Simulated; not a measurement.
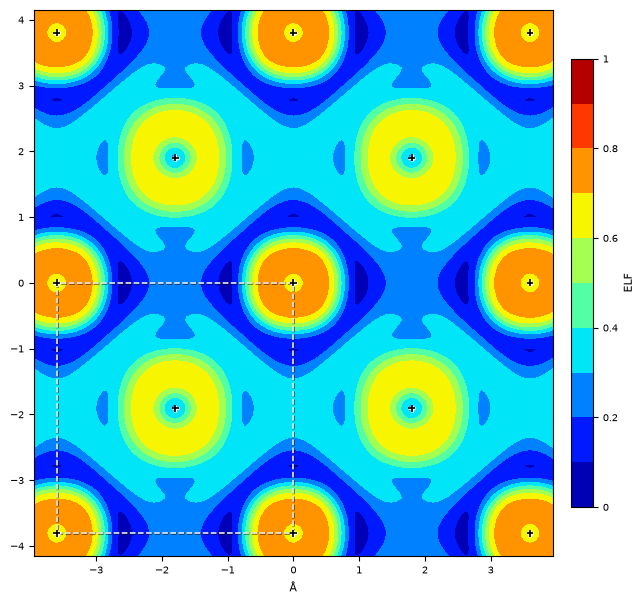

The ELF on a plane through atoms (crosses mark nuclei in the plane).

The calculation used an electronic-structure code, DFT PBEsol, scalar-relativistic, plane waves, PAW.

Candidates:
A. VIr, a = 2.69 Å, b = 2.69 Å, c = 3.60 Å, α = 90.00°, β = 90.00°, γ = 90.00°. Space group P4/mmm; computed pressure about 10 GPa in this cell; computed without spin polarisation.
B. SnS₂, a = 3.60 Å, b = 3.60 Å, c = 5.49 Å, α = 90.00°, β = 90.00°, γ = 120.00°. Space group P-3m1; not relaxed (largest force 0.4 eV/Å); computed pressure about 6 GPa in this cell.

Q: Which candidate gave the map?

A: Candidate A: VIr on the (110) plane of the conventional cell, which holds V and Ir. V–Ir (2.62 Å): the ELF is about 0.35 at the midpoint.

Of two timed runs behind this (inputs of 2 to 3 atoms), the shorter needed 9.5 s of wall time and the longer 68 s, on one thread (processor not recorded). For example: PBEsol single point, 9.5 s. The program was a development build.
